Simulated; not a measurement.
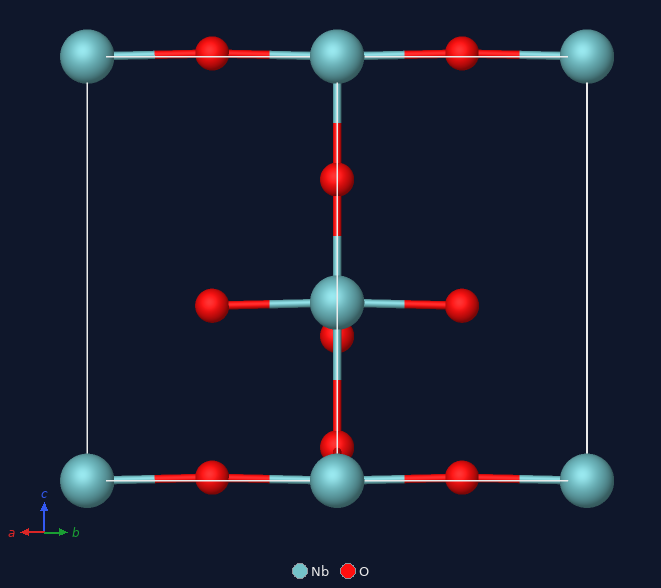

The crystal in a ball-and-stick representation, seen along [110]. Lines trace the edges of the unit cell.

Unit-cell dimensions: a = 5.468 Å, b = 5.468 Å, c = 6.864 Å, α = 101.39°, β = 101.39°, γ = 90.43°.

Bond cut-offs: Nb–O up to 2.45 Å (cut-off distances).

The composition is Nb$_{2}$O$_{5}$.

What lies around Nb?

Answer. Each Nb has six O at about 1.9 to 2.2 Å. Not all metal-metal contacts are counted.

In how many dimensions do the bonds extend?

Answer. The bonds build a three-dimensional framework.

Starting structure: a structure listed in the Materials Project, with elements exchanged, so it need not be a known form of the compound. This is the structure after a relaxation with DFT PBE, scalar-relativistic, plane waves, PAW.

Timing: the PBE cell relaxation behind this (14 atoms in its input) took 81 s (wall time) on 2 threads of Intel Xeon at 2.5 GHz (Skylake/Cascade Lake), with a peak memory of 0.81 GiB. The host was shared, so the time is rough. The program was a development build.
